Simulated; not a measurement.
## Phonon calculation of SiC2N4 (part 1 of 2)

The run: phonon calculation of SiC2N4 (14 atoms in the cell). Method and program: DFT PBE, scalar-relativistic, plane waves, PAW, no spin polarisation.

The structure derives from an entry of the Crystallography Open Database. It belongs to a series of runs on one base structure; here: phonon dispersion, density of states and thermodynamics. Figures and captions count atoms from 1; the log counts them from 0 in places.

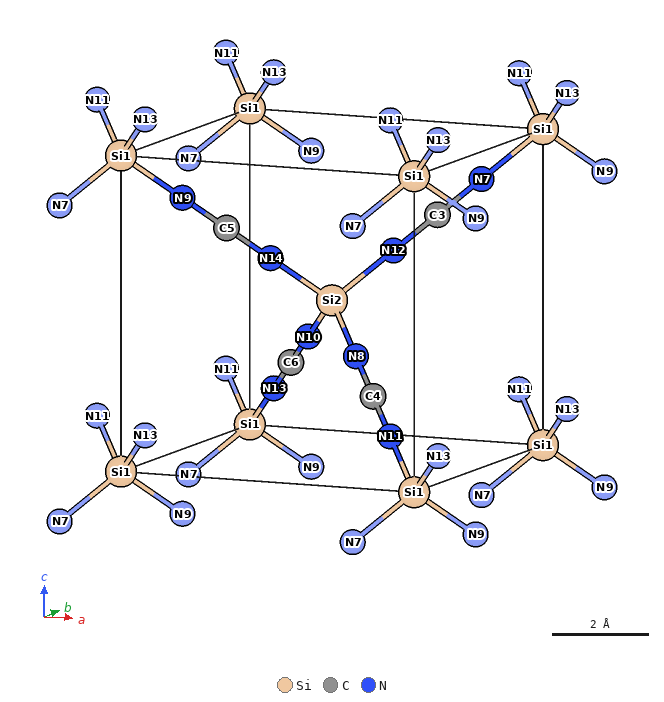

Fig. 1: The structure (ball-and-stick view of the cell of the calculation, seen slightly off an axis; neighbours outside the cell are drawn fainter; atoms are numbered from 1 in the order of the input). Near neighbours in the crystal (not all of them lie inside the picture): Si has 4 N at 1.69 Å; C has 2 N at 1.21 Å; N has 1 C at 1.21 Å and 1 Si at 1.69 Å.

Key numbers:

| quantity | value |
| --- | --- |
| outcome | converged |
| space group (tolerance 0.01 Å) | Pn-3m (224) |
| electrons treated | 64 |
| free energy | −5349.7659 eV |
| Fermi energy | −0.849 eV |
| gap on the k-point mesh | 4.25 eV |
| ε∞ (xx, yy, zz) | 2.59, 2.59, 2.59 |
| Born charges (mean of the diagonal) | Si1, Si2 (5.30 e); all 8 N atoms (−2.37 e); all 4 C atoms (2.09 e) |
| hardware | 4 threads of Intel Xeon @ 2.70GHz, 189 GiB of memory available, shared host |
| wall time | 4.9 min (CPU time 17 min) |
| peak memory | 1.8 GiB |

Input file:
```yaml
crystal:
  lattice:
    - [6.6864217451, 0.0, 0.0]
    - [0.0, 6.6864217451, 0.0]
    - [0.0, 0.0, 6.6864217451]
  atoms:
    - { symbol: Si, position: [0.0, 0.0, 0.0] }
    - { symbol: Si, position: [0.5, 0.5, 0.5] }
    - { symbol: C, position: [0.75, 0.75, 0.75] }
    - { symbol: C, position: [0.75, 0.25, 0.25] }
    - { symbol: C, position: [0.25, 0.25, 0.75] }
    - { symbol: C, position: [0.25, 0.75, 0.25] }
    - { symbol: "N", position: [0.8543619664, 0.8543619664, 0.8543619664] }
    - { symbol: "N", position: [0.6456380336, 0.3543619664, 0.3543619664] }
    - { symbol: "N", position: [0.1456380336, 0.1456380336, 0.8543619664] }
    - { symbol: "N", position: [0.3543619664, 0.6456380336, 0.3543619664] }
    - { symbol: "N", position: [0.8543619664, 0.1456380336, 0.1456380336] }
    - { symbol: "N", position: [0.6456380336, 0.6456380336, 0.6456380336] }
    - { symbol: "N", position: [0.1456380336, 0.8543619664, 0.1456380336] }
    - { symbol: "N", position: [0.3543619664, 0.3543619664, 0.6456380336] }
basis:
  ecutwfc: 420
kpoints:
  mp_grid: { grid: [4, 4, 4] }
hamiltonian:
  xc: pbe
scf:
  occupations: { method: fixed }
output:
  eigenvalues: true
phonons:
  method: dfpt
  dielectric: true
  rigid_motions: translations
  qmesh: [2, 2, 2]
  temperatures: { t_max: 1000, t_step: 100 }
  qpath:
    path:
      - [[0.0, 0.0, 0.0], [0.0, 0.5, 0.0], [0.5, 0.5, 0.0], [0.0, 0.0, 0.0], [0.5, 0.5, 0.5], [0.0, 0.5, 0.0]]
      - [[0.5, 0.5, 0.5], [0.5, 0.5, 0.0]]
    npoints: 8
```

Command:
```bash
dft run input.yaml --threads 4 --pin off --max-ram 12288MiB --backend cpu --events-out ev --progress --plain --runs-dir out
```

What the program printed:
```
Warning: phonons: the dynamical matrix that this run interpolates holds no multipole term above the dipole-dipole one, and a site of this crystal is no centre of inversion, so its interpolated transverse optical and acoustic branches and sound speeds can stay off near Gamma, and the density of states and the thermodynamics with them. What a run solves at a wave vector of phonons.qpoints, Gamma apart, where the deck admits one, is free of this, and under fd what a larger phonons.supercell samples
Engine: dft, x86_64-unknown-linux-gnu
Pseudopotentials: kind: paw
Pseudopotential: Si, paw, valence charge 4, recommended cutoff 420 eV (normal), Si.paw
Pseudopotential: C, paw, valence charge 4, recommended cutoff 420 eV (normal), C.paw
Pseudopotential: N, paw, valence charge 5, recommended cutoff 420 eV (normal), N.paw
Functional definition: PBE
  parameter kappa = 0.804
  parameter beta = 0.06672455060314922
  exchange = pbe_x(kappa = kappa, mu = beta*pi^2/3)
  correlation = pbe_c(beta = beta)
Crystal: 14 atoms, lattice volume = 298.938 Å³
Basis set: ecut = 420 eV, 5743 PW (Γ), exchange–correlation on 96×96×96 points (8 copies of the dense FFT grid, shifted against one another)
Bands: 46, of which v1, the nominal top of the filled ones, is band 32 counted from 1 (31 counted from 0)
Symmetry: 48 space group operations
k-points: 24 of 64 (irreducible under 2 space group operations, time reversal used)
Non-local potential: Si, projectors of the file, l = 0: 2, l = 1: 2, l = 2: 2
Non-local potential: C, projectors of the file, l = 0: 2, l = 1: 2, l = 2: 1
Non-local potential: N, projectors of the file, l = 0: 2, l = 1: 2, l = 2: 1
PAW form: soft (Blöchl's): semilocal exchange-correlation on the pseudo side does not see the compensation charge
PAW one-centre angular grid: Si, 110 points (default); XC on 64 Gauss nodes
PAW one-centre angular grid: C, 110 points (default); XC on 64 Gauss nodes
PAW one-centre angular grid: N, 110 points (default); XC on 64 Gauss nodes
Initial density: superposition of atomic densities (neutral atoms: chi_scale 0, normalization atom), corrected by the library's trained network
Initial wavefunctions: pseudopotential atomic-orbital guess
Functional: x = pbe(κ = 0.804, μ = 0.2195149727645171), c = pbe(β = 0.06672455060314922)
SCF iter   1: F=—  HF=-5349.758445 eV  |F-HF|=—  |Δ(HF+E_count)|=         —  Δρ=2.72e-3  dr2=1.47e-2  ethr=1.77e-3  ⟨swp⟩=5.2  Hψ=4953  notcnv=0  defer=258
preconditioner: auto → Resta (q_TF=auto, 2.110 Å⁻¹)  ε∞=2.5  [insulator: Δε(μ)=4.224 eV  Ē_g=14.101 eV  n_scr=56 (ndim 8)  ℏωp=17.2 eV  f_vac=0.395  ε∞_Penn≈2.5  vacuum switching on, ρ_ref=1.4e-2 e/Å³]
SCF iter   2: F=—  HF=-5349.765393 eV  |F-HF|=—  |Δ(HF+E_count)|=   6.95e-3  Δρ=1.34e-3  dr2=3.94e-3  ethr=2.30e-5  ⟨swp⟩=2.0  Hψ=1918  notcnv=0  defer=278
SCF iter   3: F=—  HF=-5349.765757 eV  |F-HF|=—  |Δ(HF+E_count)|=   3.64e-4  Δρ=6.54e-4  dr2=9.82e-4  ethr=6.16e-6  ⟨swp⟩=2.1  Hψ=1689  notcnv=0  defer=279
SCF iter   4: F=—  HF=-5349.765998 eV  |F-HF|=—  |Δ(HF+E_count)|=   2.40e-4  Δρ=1.17e-4  dr2=4.43e-5  ethr=1.53e-6  ⟨swp⟩=2.1  Hψ=1388  notcnv=0  defer=279
SCF iter   5: F=—  HF=-5349.766002 eV  |F-HF|=—  |Δ(HF+E_count)|=   4.16e-6  Δρ=2.76e-5  dr2=1.14e-6  ethr=6.93e-8  ⟨swp⟩=2.0  Hψ=1408  notcnv=0  defer=239
SCF iter   6: F=—  HF=-5349.765933 eV  |F-HF|=—  |Δ(HF+E_count)|=   6.87e-5  Δρ=6.51e-6  dr2=8.61e-8  ethr=1.79e-9  ⟨swp⟩=2.0  Hψ=1656  notcnv=0  defer=212
SCF iter   7: F=—  HF=-5349.765933 eV  |F-HF|=—  |Δ(HF+E_count)|=   1.70e-8  Δρ=1.63e-6  dr2=1.18e-8  ethr=1.35e-10  ⟨swp⟩=2.1  Hψ=1493  notcnv=0  defer=213
SCF iter   8: F=—  HF=-5349.765933 eV  |F-HF|=—  |Δ(HF+E_count)|=   2.18e-9  Δρ=2.85e-7  dr2=3.92e-10  ethr=1.84e-11  ⟨swp⟩=2.0  Hψ=1459  notcnv=0  defer=213
SCF iter   9: F=-5349.765933 eV  HF=-5349.765933 eV  |F-HF|=1.09e-11  |Δ(HF+E_count)|=  6.55e-11  Δρ=5.53e-8  dr2=1.64e-11  ethr=1.00e-12  ⟨swp⟩=18.2  Hψ=8985  notcnv=0
SCF 1 converged in 9 iterations: F = -5349.765933 eV  dr2 = 1.64e-11
  greatest PAW one-centre occupation: 0.800 electrons in one spin orbital (limit 2), on the N atom at site 13 (counted from 0), in its partial waves of l = 0
DFPT response loops at Γ: preconditioner auto → none (the input reference at scf.mixing.eps_inf says where Resta's filter doesn't serve); β = 0.50; Broyden in place of MSR1
NSCF: frozen V_eff on 10 k-points
NSCF: frozen V_eff on 72 k-points
DFPT response loops at q = (0, 0, -0.5) (fractional): mixed as the last ones told, above
NSCF: frozen V_eff on 72 k-points
DFPT response loops at q = (0, -0.5, -0.5) (fractional): mixed as the last ones told, above
NSCF: frozen V_eff on 48 k-points
DFPT response loops at q = (-0.5, -0.5, -0.5) (fractional): mixed as the last ones told, above
SCF converged after 9 iterations
Free energy (F): -5349.765933 eV
Harris-Foulkes:  -5349.765933 eV  (|F-HF|=1.09e-11)
Internal energy: -5349.765933 eV  (E = F + TS)
E sigma→0 (E₀):  -5349.765933 eV
Fermi energy:    -0.848975 eV
--- Per-component energies (eV) ---
  E_band       = -554.600487
  E_kinetic    = 1502.601553
  E_local      = -5008.521931  (includes V_loc(G=0)·N_el)
  E_nonlocal   = 528.347036
  E_hartree    = 1771.512890
  E_xc         = -771.601170
  E_vxc        = -926.081541  (∫ρ·V_xc dr)
  E_paw        = -2448.950274  (= ΣΔE_a)
  E_vpaw       = -193.972233  (= ΣTr[D̂ρ^β])
  E_aug_tail   = 0.000867  (compensation charges beyond the density's cutoff)
  E_ewald      = -923.154904
  E_smearing   = -0.000000  (= −TS)
  E_closure    = -0.000000  (closes the sum)
  Σ components = -5349.765933   (vs F -5349.765933, Δ=0.00e0)
--- Band table (eV; the first three rows and the last of 24) ---
  k-point 0: bands = ["-19.1236", "-18.7250", "-18.7250", "-18.7250", "-17.6980", "-16.9437", "-16.9437", "-16.9437", "-12.4834", "-11.3095", "-9.1028", "-9.1028", "-9.1028", "-8.1720", "-8.1720", "-8.1720", "-5.6833", "-5.6833", "-5.3929", "-5.3929", "-5.3929", "-5.0724", "-5.0724", "-5.0724", "-2.5478", "-2.5478", "-2.5478", "-2.3413", "-2.3413", "-0.8490", "-0.8490", "-0.8490", "3.5717", "3.5717", "3.5717", "3.6048", "4.5761", "4.5761", "6.5986", "6.5986", "6.5986", "6.6976", "6.6976", "6.6976", "6.9778", "7.2424"]
  k-point 1: bands = ["-19.0806", "-18.8082", "-18.7250", "-18.7250", "-17.5693", "-17.0464", "-16.9438", "-16.9438", "-12.3337", "-11.5216", "-9.1122", "-9.1122", "-8.9179", "-8.2762", "-8.1543", "-8.1543", "-5.6511", "-5.6119", "-5.4467", "-5.3873", "-5.3873", "-5.1873", "-5.1277", "-5.1277", "-2.5048", "-2.3622", "-2.3622", "-2.3570", "-2.1227", "-1.0834", "-1.0537", "-1.0537", "3.5928", "3.8219", "3.8219", "3.9623", "4.3423", "4.8818", "5.7989", "6.0592", "6.0592", "6.2968", "7.0504", "7.0504", "7.1583", "7.3637"]
  k-point 2: bands = ["-18.9619", "-18.9619", "-18.7249", "-18.7249", "-17.2972", "-17.2972", "-16.9439", "-16.9439", "-11.9546", "-11.9546", "-9.1214", "-9.1214", "-8.5609", "-8.5609", "-8.1365", "-8.1365", "-5.5599", "-5.5599", "-5.4197", "-5.4197", "-5.3782", "-5.3782", "-5.1839", "-5.1839", "-2.4174", "-2.4174", "-2.1063", "-2.1063", "-1.6109", "-1.6109", "-1.3275", "-1.3275", "3.8992", "3.8992", "4.1477", "4.1477", "4.7328", "4.7328", "5.5913", "5.5913", "5.6160", "5.6160", "7.3460", "7.3460", "7.6281", "7.6281"]
  k-point 23: bands = ["-19.1106", "-18.7293", "-18.7293", "-18.7293", "-17.7016", "-16.9435", "-16.9435", "-16.9435", "-12.4814", "-11.3119", "-9.1004", "-9.1004", "-9.1004", "-8.1858", "-8.1858", "-8.1858", "-5.5413", "-5.5413", "-5.5413", "-5.5286", "-5.5286", "-5.0266", "-5.0266", "-5.0266", "-2.4695", "-2.4695", "-2.4695", "-2.3568", "-2.3568", "-0.8700", "-0.8700", "-0.8700", "3.4668", "3.4668", "3.4668", "4.5910", "4.5910", "5.8193", "5.8193", "5.8193", "6.4869", "6.4869", "6.4869", "6.6179", "6.6179", "6.6179"]
```
